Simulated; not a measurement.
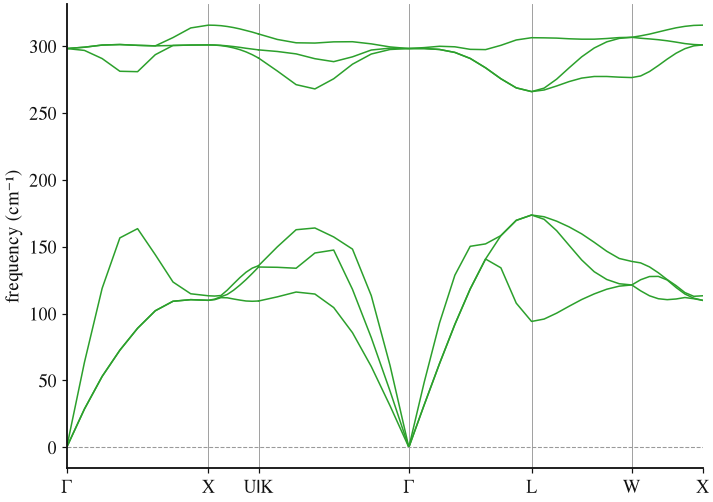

The picture above shows the phonon dispersion along Γ–X–U|K–Γ–L–W–X for ScS, space group Fm-3m (No. 225). Imaginary frequencies are drawn as negative.

Structure:
```
CELL_PARAMETERS angstrom
0.00000 2.61091 2.61091
2.61091 0.00000 2.61091
2.61091 2.61091 0.00000
ATOMIC_POSITIONS crystal
Sc 0.50000 0.50000 0.50000
S 0.00000 0.00000 0.00000
```

Calculation: harmonic phonon frequencies at points of high symmetry, interpolated from the force constants of a q mesh with the long-range term in polar insulators, imaginary frequencies are negative; plane waves with PAW datasets, Γ-centred k mesh. Level: PBE, no spin polarisation.

wave cutoff 420 eV; k mesh 16×16×16; occupations Fermi–Dirac; smearing width 0.15 eV; pressure 0 GPa; phonon method linear response; q mesh 4×4×4.

This calculation gives: highest frequency on the path 315.7 cm⁻¹ and lowest frequency at U 109.4 cm⁻¹.

Now the cell is expanded by 2.0 % in volume, to 18.15 Å³/atom. Predict the effect.

The highest frequency on the path falls from 315.7 to 302.6 cm⁻¹ (−4.1 %) and the lowest frequency at U falls from 109.4 to 107.6 cm⁻¹ (−1.6 %). The shift of the highest frequency on the path amounts to a Grüneisen parameter of 2.14.

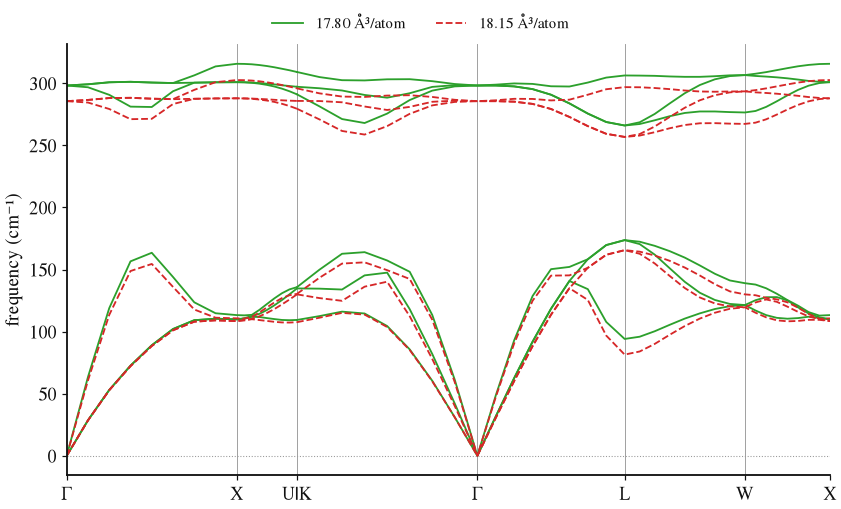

The two results together.

For both, limits of the calculation: metal sensitive to the k mesh; no spin polarisation, a magnetic state may lie lower.

Two timed runs behind this (PBE phonon) took 15 min of wall time each, on 2 threads (processor not recorded). The program was a development build.
